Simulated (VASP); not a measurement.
# C3N4: 7 runs along one coordinate

System: C3N4 (P-43m, 7 atoms in the cell).
Method: Kohn-Sham DFT of a periodic cell, PBE, VASP PAW PBE potentials, recommended, no spin polarisation (VASP 6.6.1).

The 7 runs differ only in the geometry, by an even scaling of the cell at fixed fractional positions. The structure derives from a Materials Project entry.

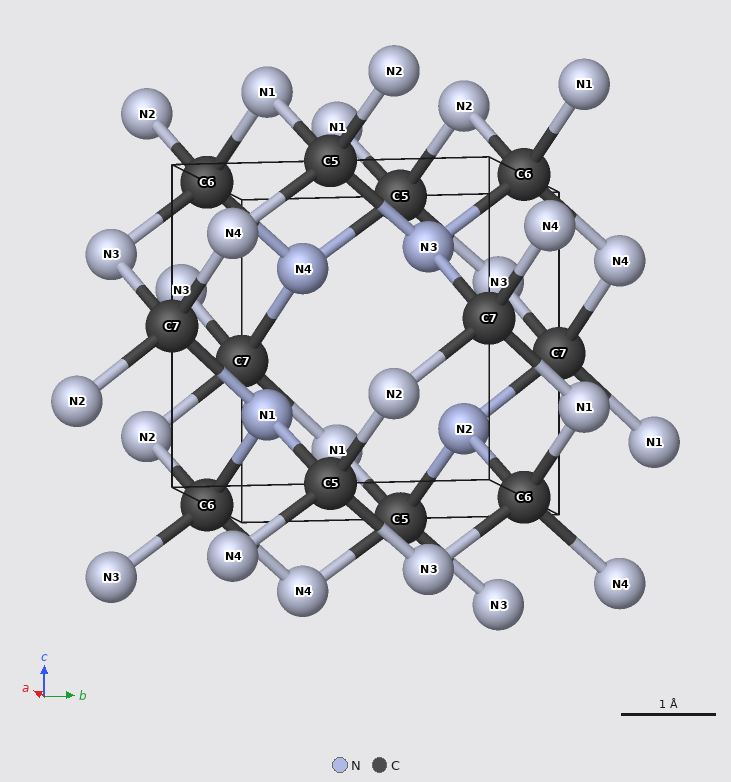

Figure 1. The structure of run 4 (ball-and-stick view of the cell of the calculation, seen at an oblique angle; neighbours outside the cell are drawn fainter; atoms are numbered from 1 in the order of the input).

**INCAR of run 4**
```
PREC = Accurate
ENCUT = 520
EDIFF = 1E-7
ISMEAR = -1
SIGMA = 0.05
LREAL = F
LASPH = T
NELM = 60
ALGO = Normal
ISIF = 2
LWAVE = F
LCHARG = F
GGA = PE
NBANDS = 25
```

**KPOINTS of run 4**
```
Automatic mesh
0
Gamma
  8 8 8
```

**POSCAR of run 4**
```
C3N4
1.0
    3.4567650000      0.0000000000      0.0000000000
    0.0000000000      3.4567650000      0.0000000000
    0.0000000000      0.0000000000      3.4567650000
N C
4 3
Direct
    0.7543130000      0.2456870000      0.2456870000
    0.2456870000      0.7543130000      0.2456870000
    0.7543130000      0.7543130000      0.7543130000
    0.2456870000      0.2456870000      0.7543130000
    0.0000000000      0.5000000000      0.0000000000
    0.5000000000      0.0000000000      0.0000000000
    0.0000000000      0.0000000000      0.5000000000
```

Command:
```bash
cat potpaw_PBE.64/N/POTCAR potpaw_PBE.64/C/POTCAR > POTCAR
mpirun -np 1 vasp_std > vasp.out
```

Lattice vectors (Å) and fractional positions of run 4:
```
   3.456765    0.000000    0.000000
   0.000000    3.456765    0.000000
   0.000000    0.000000    3.456765
N   0.754313  0.245687  0.245687
N   0.245687  0.754313  0.245687
N   0.754313  0.754313  0.754313
N   0.245687  0.245687  0.754313
C   0.000000  0.500000  0.000000
C   0.500000  0.000000  0.000000
C   0.000000  0.000000  0.500000
```

Run 3 has the same physical settings and fractional positions; its lattice vectors (Å) are:
```
   3.433565    0.000000    0.000000
   0.000000    3.433565    0.000000
   0.000000    0.000000    3.433565
```

**Results, with one run withheld**

| run | volume per atom (Å³) | free energy per atom, from the lowest run given (meV) | pressure (GPa) | gap on the mesh (eV) |
| --- | --- | --- | --- | --- |
| 1 | 5.547 | 29.85 | 27.95 | 2.62 |
| 2 | 5.665 | 12.90 | 17.62 | 2.58 |
| 3 | 5.783 | ? | ? | ? |
| 4 | 5.901 | 0.00 | −0.17 | 2.50 |
| 5 | 6.019 | 2.72 | −7.79 | 2.46 |
| 6 | 6.137 | 10.81 | −14.67 | 2.42 |
| 7 | 6.255 | 23.70 | −20.88 | 2.38 |

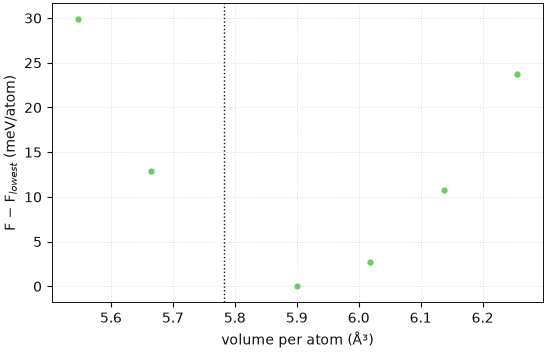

Figure 2. Free energy per atom of the runs given; the dotted line marks run 3.

What should run 3 give?

A cubic polynomial in V^(−2/3) (the Birch–Murnaghan form), fitted to the 6 runs given, misses them by at most 0.01 meV per atom. With x = V^(−2/3) − 0.30586 Å⁻², it reads F = 0.012759 − 100.43 x + 1.7697e+05 x² + 12982 x³ (meV per atom). At run 3 it gives 3.18 meV per atom, and the run itself gives 3.18. The slope of the fit gives a pressure −dF/dV of 8.61 GPa there, and the run prints 8.27 GPa. The two needn't agree exactly: the fit is approximate, and the printed stress carries an error of its own. The fit has its minimum at 5.904 Å³ per atom, where V d²F/dV² gives 400 GPa. Cell shape and fractional positions are held, so this is the stiffness under even scaling; the relaxed bulk modulus wasn't computed. The gap on the mesh goes, without turning, from 2.62 eV in run 1 to 2.38 eV in run 7; run 3 has 2.54 eV. These are gaps of this functional on this mesh, which can miss the band edges; they aren't the measured gap.

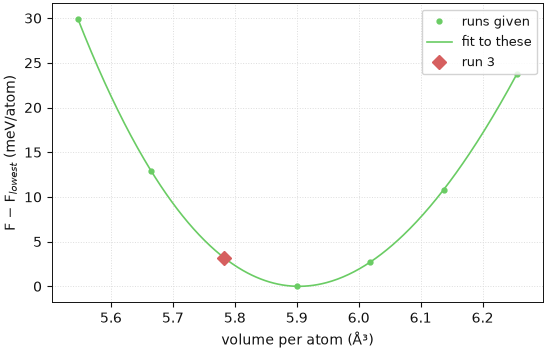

Figure 3. The fit and the withheld run.

**OSZICAR and lines of OUTCAR (run 3)**
```
N       E                     dE             d eps       ncg     rms          rms(c)
DAV:   1     0.118209860647E+03    0.11821E+03   -0.18062E+04  1750   0.129E+03
DAV:   2    -0.520108070843E+02   -0.17022E+03   -0.16049E+03  2349   0.292E+02
DAV:   3    -0.589844830630E+02   -0.69737E+01   -0.69114E+01  2287   0.568E+01
DAV:   4    -0.590529374199E+02   -0.68454E-01   -0.68321E-01  2102   0.571E+00
DAV:   5    -0.590544181751E+02   -0.14808E-02   -0.14793E-02  2310   0.689E-01    0.134E+01
DAV:   6    -0.563503911520E+02    0.27040E+01   -0.50806E+00  2198   0.155E+01    0.665E+00
DAV:   7    -0.561344663706E+02    0.21592E+00   -0.71820E-01  2092   0.550E+00    0.386E+00
DAV:   8    -0.560914338061E+02    0.43033E-01   -0.11566E-01  2022   0.227E+00    0.699E-01
DAV:   9    -0.560890949451E+02    0.23389E-02   -0.85627E-03  2203   0.799E-01    0.306E-01
DAV:  10    -0.560893367496E+02   -0.24180E-03   -0.16306E-03  2048   0.271E-01    0.529E-02
DAV:  11    -0.560893317495E+02    0.50001E-05   -0.20589E-04  2188   0.972E-02    0.176E-02
DAV:  12    -0.560893394859E+02   -0.77364E-05   -0.18276E-05  2202   0.358E-02    0.962E-03
DAV:  13    -0.560893414252E+02   -0.19393E-05   -0.22924E-06  2128   0.114E-02    0.297E-03
DAV:  14    -0.560893414072E+02    0.18040E-07   -0.24065E-07  1936   0.372E-03
   1 F= -.56089341E+02 E0= -.56089341E+02  d E =-.855463E-11
[... from OUTCAR:]
  free energy    TOTEN  =       -56.08934141 eV
  energy without entropy =      -56.08934141  energy(sigma->0) =      -56.08934141
 E-fermi :  10.7947     XC(G=0): -13.2311     alpha+bet :-16.0133
  free  energy   TOTEN  =       -56.0893414072 eV
  energy  without entropy=      -56.0893414072  energy(sigma->0) =      -56.08934141
```

Wall time of the runs with 7 atoms in the input: PBE single point, 22 s; PBE equation of state (6 runs), 22 to 23 s each. They ran on one MPI rank of AMD EPYC 9R45 (Zen 5). The times give a sense of scale, and aren't a controlled comparison. The hosts were shared, so the times are rough.
